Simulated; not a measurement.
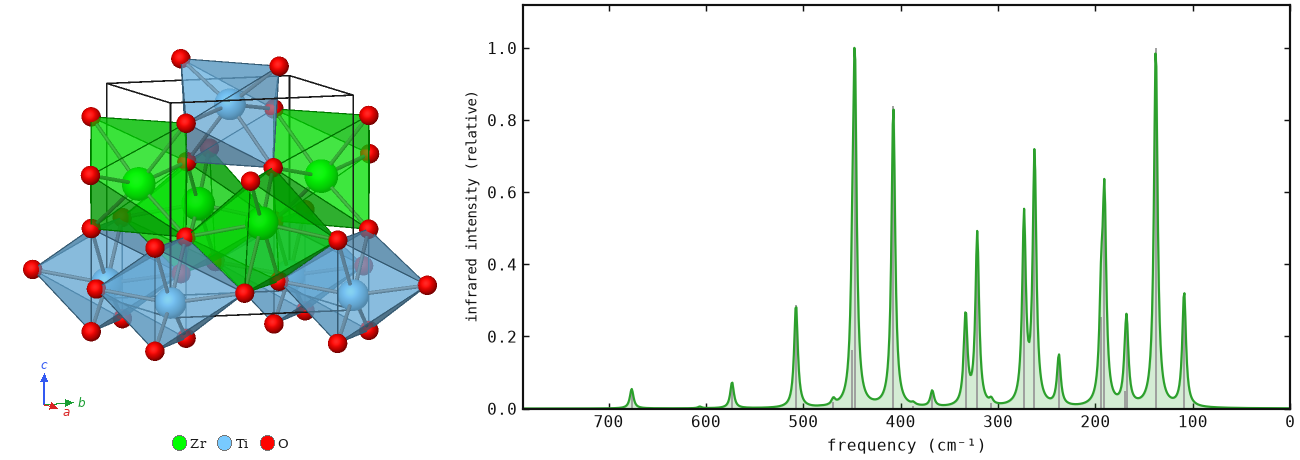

The figure shows the infrared spectrum of the zone-centre phonons for ZrTiO₄, space group P2_12_12 (No. 18). Lines are broadened by Lorentzians of 4.5 cm⁻¹ full width; the spectrum is scaled to its strongest line. These are zero-field (TO) frequencies; inactive modes don't show. The conventional cell is drawn beside the plot.

The given structure:
```
CELL_PARAMETERS angstrom
4.72530 0.00000 0.00000
0.00000 5.07570 0.00000
0.00000 0.00000 5.62775
ATOMIC_POSITIONS crystal
Zr 0.00000 0.50000 0.42229
Zr 0.50000 0.00000 0.57771
Ti 0.00000 0.00000 0.06964
Ti 0.50000 0.50000 0.93036
O 0.73696 0.17713 0.87516
O 0.76304 0.67713 0.12484
O 0.23696 0.32287 0.12484
O 0.26304 0.82287 0.87516
O 0.28271 0.33961 0.64946
O 0.21729 0.83961 0.35054
O 0.78271 0.16039 0.35054
O 0.71729 0.66039 0.64946
```

Method: perturbation theory at the zone centre of a relaxed insulator, optical modes (intensities summed over a level), dielectric tensors and Born charges, a negative frequency is imaginary, spin-unpolarised plane waves. Level: PBEsol.

periodic directions 3; potentials PAW; wave cutoff 420 eV; k mesh 4×4×4.

### Which are the strongest infrared lines?

The strongest infrared line is at 138.1 cm⁻¹, followed by 447.1 (94 % of it), 407.6 (84 % of it) and 262.6 (70 % of it).

Note: empty bands loosely converged; reference bands not vouched for.

Run time: the PBEsol phonon run behind this took 38 s of wall time on one NVIDIA H100 GPU, with 2 threads of AMD EPYC 7R13 (Zen 3). The host was shared with other jobs. The program was a development build.
